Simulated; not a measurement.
TaN: single-point calculation (part 1 of 2)

- system: TaN (slab, 26 atoms in the cell)
- method: DFT PBE, scalar-relativistic, plane waves, PAW, no spin polarisation

The structure derives from an entry of the Crystallography Open Database. It belongs to a series of runs on one base structure; here: repeats removed: -2.

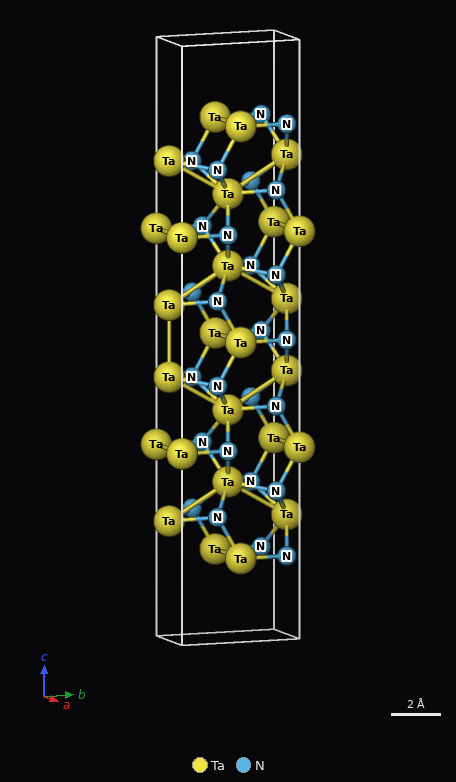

**Figure 1.** The structure (ball-and-stick view of the cell of the calculation, with the vacuum cut short, seen slightly off an axis). An atom can appear more than once, as a periodic image.

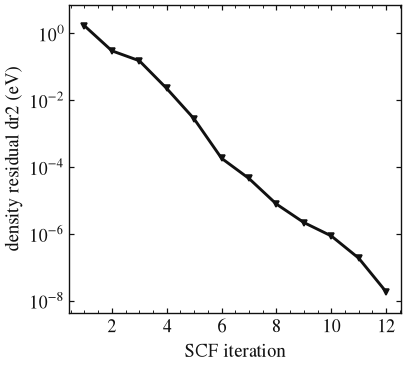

**Figure 2.** Convergence of the self-consistent field: density residual dr2 against the SCF iteration. The residual falls at every step.

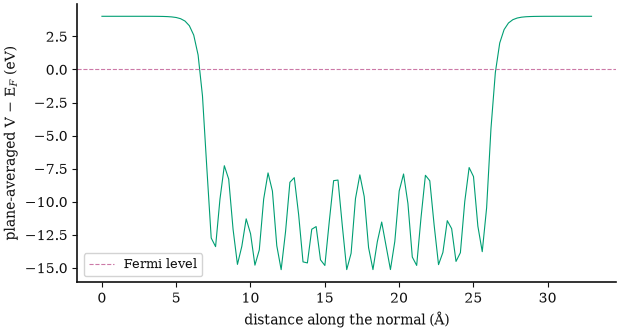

**Figure 3.** Plane average of the electrostatic potential energy of an electron across the cell, from the Fermi level. The vacuum level lies 4.02 eV above the Fermi level.

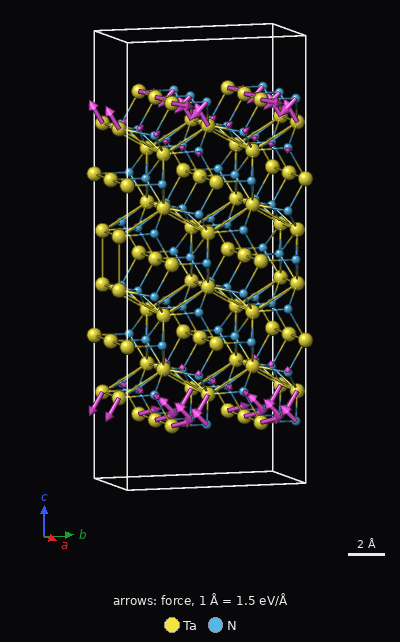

**Figure 4.** Forces on the atoms as pink arrows (ball-and-stick view of the 2 × 2 repeat of the cell, with the vacuum cut short, seen slightly off an axis); the smallest are left out. The largest act on Ta3, Ta24 (2.37 eV/Å); Ta1, Ta25 (2.08 eV/Å); N2, N26 (2.04 eV/Å). Atoms are counted from 1 in the order of the input and aren't labelled in the picture. The geometry is not a stationary point of this energy.

These pictures come from the run below.

The input
```yaml
crystal:
  lattice:
    - [2.9226469588, 0.0, 0.0]
    - [0.0, 5.2258908357, 0.0]
    - [0.0, 0.0, 33.1030168846]
  atoms:
    - { symbol: Ta, position: [0.0, 0.5, 0.2265654525] }
    - { symbol: "N", position: [0.0, 0.8924947651, 0.2265654525] }
    - { symbol: Ta, position: [0.5, 0.0, 0.2721378771] }
    - { symbol: "N", position: [0.0, 0.3037526175, 0.2802262668] }
    - { symbol: "N", position: [0.0, 0.8037526175, 0.309621912] }
    - { symbol: Ta, position: [0.5, 0.5, 0.3177103017] }
    - { symbol: Ta, position: [0.0, 0.0, 0.3632827263] }
    - { symbol: "N", position: [0.0, 0.3924947651, 0.3632827263] }
    - { symbol: Ta, position: [0.5, 0.5, 0.4088551508] }
    - { symbol: "N", position: [0.0, 0.8037526175, 0.4169435405] }
    - { symbol: "N", position: [0.0, 0.3037526175, 0.4463391858] }
    - { symbol: Ta, position: [0.5, 0.0, 0.4544275754] }
    - { symbol: Ta, position: [0.0, 0.5, 0.5] }
    - { symbol: "N", position: [0.0, 0.8924947651, 0.5] }
    - { symbol: Ta, position: [0.5, 0.0, 0.5455724246] }
    - { symbol: "N", position: [0.0, 0.3037526175, 0.5536608142] }
    - { symbol: "N", position: [0.0, 0.8037526175, 0.5830564595] }
    - { symbol: Ta, position: [0.5, 0.5, 0.5911448492] }
    - { symbol: Ta, position: [0.0, 0.0, 0.6367172737] }
    - { symbol: "N", position: [0.0, 0.3924947651, 0.6367172737] }
    - { symbol: Ta, position: [0.5, 0.5, 0.6822896983] }
    - { symbol: "N", position: [0.0, 0.8037526175, 0.690378088] }
    - { symbol: "N", position: [0.0, 0.3037526175, 0.7197737332] }
    - { symbol: Ta, position: [0.5, 0.0, 0.7278621229] }
    - { symbol: Ta, position: [0.0, 0.5, 0.7734345475] }
    - { symbol: "N", position: [0.0, 0.8924947651, 0.7734345475] }
basis:
  ecutwfc: 420
kpoints:
  mp_grid: { grid: [12, 7, 1] }
hamiltonian:
  xc: pbe
scf:
  occupations: { method: gaussian, width: 0.1 }
output:
  forces: true
  stress: true
  eigenvalues: true
efield:
  axis: 3
  dipole_correction: true
  ramp_width: 0.04
```

Run as:
```bash
dft run input.yaml --threads 1 --pin off --max-ram 2560MiB --backend cpu --events-out ev --progress --plain --runs-dir out
```

Log
```
Engine: dft, x86_64-unknown-linux-gnu
Pseudopotentials: kind: paw
Pseudopotential: Ta, paw, valence charge 13, recommended cutoff 420 eV (normal), Ta.paw
Pseudopotential: N, paw, valence charge 5, recommended cutoff 420 eV (normal), N.paw
Functional definition: PBE
  parameter kappa = 0.804
  parameter beta = 0.06672455060314922
  exchange = pbe_x(kappa = kappa, mu = beta*pi^2/3)
  correlation = pbe_c(beta = beta)
Crystal: 26 atoms, lattice volume = 505.597 Å³
Basis set: ecut = 420 eV, 9787 PW (Γ), exchange–correlation on 40×72×450 points (8 copies of the dense FFT grid, shifted against one another)
Bands: 143, of which v1, the nominal top of the filled ones, is band 117 counted from 1 (116 counted from 0)
Symmetry: 2 space group operations
k-points: 28 of 84 (time reversal used)
Non-local potential: Ta, projectors of the file, l = 0: 3, l = 1: 2, l = 2: 2, l = 3: 1
Non-local potential: N, projectors of the file, l = 0: 2, l = 1: 2, l = 2: 1
PAW form: soft (Blöchl's): semilocal exchange-correlation on the pseudo side does not see the compensation charge
PAW one-centre angular grid: Ta, 590 points (default); XC on 64 Gauss nodes
PAW one-centre angular grid: N, 110 points (default); XC on 64 Gauss nodes
Initial density: superposition of atomic densities (neutral atoms: chi_scale 0, normalization atom), corrected by the library's trained network
Initial wavefunctions: pseudopotential atomic-orbital guess
Functional: x = pbe(κ = 0.804, μ = 0.2195149727645171), c = pbe(β = 0.06672455060314922)
SCF iter   1: F=—  HF=-134134.946737 eV  |F-HF|=—  |Δ(HF+E_count)|=         —  Δρ=8.74e-3  dr2=1.70e0  ethr=1.77e-3  p=0.000 e·Å  D=2.48e-13 V/Å  ΔV_dip=-0.00 eV  dr2_dipole=1.04e-7  V_vac-E_F(+/−)=4.50/4.50 eV  ⟨swp⟩=7.9  Hψ=19290  notcnv=0
efield: sawtooth ramp at fractional position 0.9800 (placed from the atoms, in the widest stretch of the axis that holds none; the zero of the levels goes with the place), width 0.0400; the density the first Hamiltonian is built on has a dipole p = 0.000 e·Å; the dipole correction subtracts the counter field D = 2.48e-13 V/Å, which shifts the + side's vacuum level by -0.00 eV against the − side's; the planar-averaged density in the ramp window peaks in size at 6.0e-5 e/Å³
preconditioner: auto → LDOS  [metal: Δε(μ)=0.010 eV  Ē_g=8.975 eV  σ=0.100 eV  W_gap=0.06  n_scr=88 (ndim 8)  ℏωp=18.8 eV  f_vac=0.361  D(μ)=6.42/eV (n_scr^D=32)  β→1.0]
SCF iter   2: F=—  HF=-134134.895686 eV  |F-HF|=—  |Δ(HF+E_count)|=   5.11e-2  Δρ=5.90e-3  dr2=3.03e-1  ethr=7.28e-4  p=-0.000 e·Å  D=-2.02e-6 V/Å  ΔV_dip=0.00 eV  dr2_dipole=1.56e-10  V_vac-E_F(+/−)=4.07/4.07 eV  ⟨swp⟩=2.3  Hψ=6203  notcnv=0  defer=486
SCF iter   3: F=—  HF=-134134.867633 eV  |F-HF|=—  |Δ(HF+E_count)|=   2.81e-2  Δρ=4.18e-3  dr2=1.53e-1  ethr=1.30e-4  p=-0.000 e·Å  D=-8.09e-7 V/Å  ΔV_dip=0.00 eV  dr2_dipole=1.33e-9  V_vac-E_F(+/−)=4.13/4.13 eV  ⟨swp⟩=2.2  Hψ=5587  notcnv=0  defer=486
SCF iter   4: F=—  HF=-134134.844818 eV  |F-HF|=—  |Δ(HF+E_count)|=   2.28e-2  Δρ=1.12e-3  dr2=2.26e-2  ethr=6.56e-5  p=-0.000 e·Å  D=-7.63e-7 V/Å  ΔV_dip=0.00 eV  dr2_dipole=5.75e-9  V_vac-E_F(+/−)=4.09/4.09 eV  ⟨swp⟩=2.6  Hψ=5498  notcnv=0  defer=448
SCF iter   5: F=—  HF=-134134.841818 eV  |F-HF|=—  |Δ(HF+E_count)|=   3.00e-3  Δρ=4.29e-4  dr2=2.78e-3  ethr=9.66e-6  p=-0.000 e·Å  D=-9.39e-7 V/Å  ΔV_dip=0.00 eV  dr2_dipole=4.38e-9  V_vac-E_F(+/−)=4.06/4.06 eV  ⟨swp⟩=2.0  Hψ=5216  notcnv=0  defer=407
SCF iter   6: F=—  HF=-134134.841640 eV  |F-HF|=—  |Δ(HF+E_count)|=   1.78e-4  Δρ=1.43e-4  dr2=1.84e-4  ethr=1.19e-6  p=-0.000 e·Å  D=-8.60e-7 V/Å  ΔV_dip=0.00 eV  dr2_dipole=1.24e-9  V_vac-E_F(+/−)=4.04/4.04 eV  ⟨swp⟩=2.1  Hψ=5301  notcnv=0  defer=407
SCF iter   7: F=—  HF=-134134.841673 eV  |F-HF|=—  |Δ(HF+E_count)|=   3.25e-5  Δρ=6.29e-5  dr2=4.57e-5  ethr=7.87e-8  p=-0.000 e·Å  D=-6.45e-7 V/Å  ΔV_dip=0.00 eV  dr2_dipole=5.64e-11  V_vac-E_F(+/−)=4.03/4.03 eV  ⟨swp⟩=2.9  Hψ=6120  notcnv=0  defer=382
SCF iter   8: F=—  HF=-134134.841310 eV  |F-HF|=—  |Δ(HF+E_count)|=   3.62e-4  Δρ=2.85e-5  dr2=7.84e-6  ethr=1.95e-8  p=-0.000 e·Å  D=-3.38e-7 V/Å  ΔV_dip=0.00 eV  dr2_dipole=5.46e-12  V_vac-E_F(+/−)=4.03/4.03 eV  ⟨swp⟩=2.3  Hψ=5671  notcnv=0  defer=271
SCF iter   9: F=—  HF=-134134.841314 eV  |F-HF|=—  |Δ(HF+E_count)|=   3.63e-6  Δρ=1.62e-5  dr2=2.20e-6  ethr=3.35e-9  p=-0.000 e·Å  D=-1.86e-7 V/Å  ΔV_dip=0.00 eV  dr2_dipole=1.17e-12  V_vac-E_F(+/−)=4.03/4.03 eV  ⟨swp⟩=2.8  Hψ=5681  notcnv=0  defer=271
SCF iter  10: F=—  HF=-134134.841316 eV  |F-HF|=—  |Δ(HF+E_count)|=   1.76e-6  Δρ=9.29e-6  dr2=8.73e-7  ethr=9.39e-10  p=-0.000 e·Å  D=-8.12e-8 V/Å  ΔV_dip=0.00 eV  dr2_dipole=3.82e-13  V_vac-E_F(+/−)=4.02/4.02 eV  ⟨swp⟩=2.8  Hψ=5550  notcnv=0  defer=271
SCF iter  11: F=—  HF=-134134.841316 eV  |F-HF|=—  |Δ(HF+E_count)|=   2.61e-7  Δρ=3.81e-6  dr2=1.89e-7  ethr=3.73e-10  p=-0.000 e·Å  D=-2.80e-8 V/Å  ΔV_dip=0.00 eV  dr2_dipole=2.01e-12  V_vac-E_F(+/−)=4.02/4.02 eV  ⟨swp⟩=2.9  Hψ=5521  notcnv=0  defer=271
SCF iter  12: F=-134134.841316 eV  HF=-134134.841316 eV  |F-HF|=7.57e-10  |Δ(HF+E_count)|=   3.41e-8  Δρ=1.60e-6  dr2=1.86e-8  ethr=4.27e-11  p=-0.000 e·Å  D=-8.47e-9 V/Å  ΔV_dip=0.00 eV  dr2_dipole=7.18e-12  V_vac-E_F(+/−)=4.02/4.02 eV  ⟨swp⟩=17.5  Hψ=20566  notcnv=0
SCF 1 converged in 12 iterations: F = -134134.841316 eV  dr2 = 1.86e-8
  greatest PAW one-centre occupation: 1.000 electrons in one spin orbital (limit 2), on the Ta atom at site 6 (counted from 0), in its partial waves of l = 0
SCF converged after 12 iterations
Free energy (F): -134134.841316 eV
Harris-Foulkes:  -134134.841316 eV  (|F-HF|=7.57e-10)
Internal energy: -134134.802015 eV  (E = F + TS)
E sigma→0 (E₀):  -134134.821666 eV
Entropy (-TS):   -0.039301 eV (-1.512 meV/atom)
Fermi energy:    9.673269 eV
Dipole field:    D = -0.000002 V/Å  (p = -0.000006 e·Å, saw-weighted, corrected)
Work function:   Φ+ = 4.0230 eV   Φ− = 4.0228 eV
Levels:          The Fermi level and band energies are counted from a zero that moves with the ramp; work functions are not
--- Per-component energies (eV) ---
  E_band       = -3194.897217
  E_kinetic    = 6455.924288
  E_local      = -307537.916749  (includes V_loc(G=0)·N_el)
  E_nonlocal   = 778.117367
  E_hartree    = 151238.288369
  E_xc         = -3622.813062
  E_vxc        = -3648.343936  (∫ρ·V_xc dr)
  E_paw        = -110811.184981  (= ΣΔE_a)
  E_vpaw       = -1719.276700  (= ΣTr[D̂ρ^β])
  E_aug_tail   = 0.003376  (compensation charges beyond the density's cutoff)
  E_efield     = 0.000000  (sawtooth field / dipole correction)
  E_vefield    = 0.000000  (∫n·V_field dr)
  E_ewald      = 129364.779376
  E_smearing   = -0.039301  (= −TS)
  E_closure    = 0.000000  (closes the sum)
  Σ components = -134134.841316   (vs F -134134.841316, Δ=0.00e0)
```

Cost: the PBE single point behind this (26 atoms in its input) took 3.8 min of wall time on one thread of Intel Xeon Platinum 8488C (Sapphire Rapids), with a peak memory of 1.6 GiB. The host was shared with other jobs. The program was a development build.
